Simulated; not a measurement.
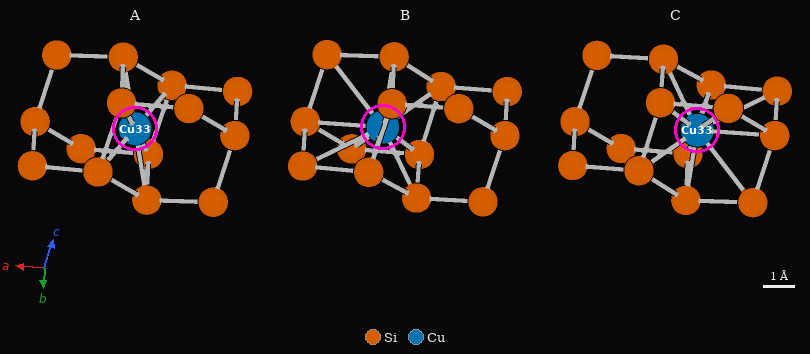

3 geometries from a converged minimum-energy path of a defect cell of composition CuSi32 (cell charge +1) (33 atoms in the cell), shuffled. A ball-and-stick model of the atoms within 4.2 Å of the middle of the path, seen from a free direction. The moving atom is ringed, with any periodic copies. Bonds to atoms that aren't drawn are left out.

Level of theory: DFT PBE, scalar-relativistic, plane waves, PAW. Settings: plane-wave cutoff 420 eV; k-point mesh 2 × 2 × 2; Gaussian smearing 0.02 eV; 5 movable images; climbing image.

Q: Which frame is the top of the path?

A: A. In order along the path, whose images run from 0 to 6: B (image 1, +0.047 eV), A (image 3, +0.119 eV), C (image 5, +0.047 eV). The Cu atom travels furthest, 2.35 Å from end to end, along −a, on a straight line. At the highest image its nearest neighbour (Si) is 2.36 Å away, against 2.43 Å at the start, and the surrounding atoms stand up to 0.06 Å off the mean of their end positions.

Limits of the set-up: the cell is charged, on a uniform background, and energies carry no finite-size correction.

Cost: 2.6 min on 4 threads of Intel(R) Xeon(R) Platinum 8375C CPU @ 2.90GHz (Ice Lake), on a shared host, peak memory 2.4 GiB.
